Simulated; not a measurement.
System: NiPS3.

Space group C2/m; not relaxed (largest force 0.4 eV/Å); spin-polarised. Net moment 4.0 μB in the 10-atom cell of the calculation; other magnetic orders weren't tried. Another magnetic order may lie lower. The cell comes from a database of computed structures, not from a measurement.

The calculation's input:

```
crystal:
  lattice:
    - [2.909775, -5.042021, 0.0]
    - [2.909775, 5.042021, 0.0]
    - [-1.926332, 0.0, 6.62143]
  atoms:
    - { symbol: Ni, position: [0.333132, 0.666868, 0.0], spin: 2.0 }
    - { symbol: Ni, position: [0.666868, 0.333132, 0.0], spin: 2.0 }
    - { symbol: P, position: [0.055214, 0.055214, 0.164881] }
    - { symbol: P, position: [0.944786, 0.944786, 0.835119] }
    - { symbol: S, position: [0.076291, 0.422048, 0.229231] }
    - { symbol: S, position: [0.577952, 0.923709, 0.770769] }
    - { symbol: S, position: [0.269521, 0.269521, 0.770654] }
    - { symbol: S, position: [0.730479, 0.730479, 0.229346] }
    - { symbol: S, position: [0.422048, 0.076291, 0.229231] }
    - { symbol: S, position: [0.923709, 0.577952, 0.770769] }
magnetization:
  spin_polarized: true
basis:
  ecutwfc: 500
  fft_grid_basis: typed
kpoints:
  mp_grid: { grid: [6, 6, 4] }
hamiltonian:
  xc: r2scan
scf:
  occupations: { method: gaussian, width: 0.05 }
output:
  forces: true
  stress: true
  eigenvalues: true
  bader: true
  write_density: true
  volumetric_format: npy
  populations: true
  elf: true
```

Run with:

```sh
dft run input.yaml --threads 2 --pin off --max-ram 4096MiB --backend cpu --events-out ev --progress --plain --runs-dir out
```

The picture shows the conventional cell (a = 5.82 Å, b = 10.08 Å, c = 6.90 Å, α = 90.00°, β = 106.22°, γ = 90.00°).

Level of theory: DFT r2SCAN, scalar-relativistic, plane waves, PAW.

> What will a map of ρ − Σ ρ(atoms) show?

P–S (2.06 Å): Δρ is +0.25 e/Å³ at the midpoint, where it peaks: bond charge of a polar bond.
- P–P (2.18 Å): Δρ is +0.31 e/Å³ at the midpoint, where it peaks: a build-up of bond charge.
- Ni–S (2.43 Å): Δρ is +0.07 e/Å³ at the midpoint.
- Over the whole cell, outside the masked cores, the largest gain, 0.31 e/Å³, lies 1.1 Å from a phosphorus nucleus, and the largest loss lies at the edge of the masked core of P.
- In all about 0.26 e an atom is rearranged against the free atoms.
- Bader charges: Ni +0.87, P +1.06 and S −0.64 e.

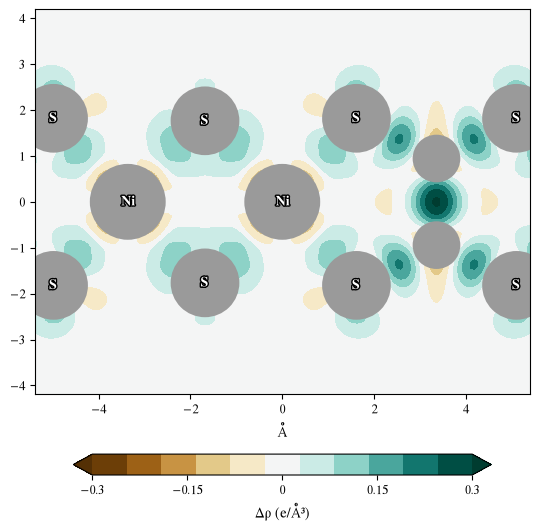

Computed deformation density: a map on the (101̄) plane of the conventional cell, with grey discs over the atomic cores.

Cores are masked to 0.8 Å (Ni), 0.8 Å (P) and 0.7 Å (S).

Core electrons are frozen (PAW), so the fields are smoothed inside the atomic spheres.

Caution: this solution isn't shown to be the electronic ground state.

Run time: 3.2 min on 2 threads of Arm Neoverse V1, on a shared host, peak memory 1.5 GiB.
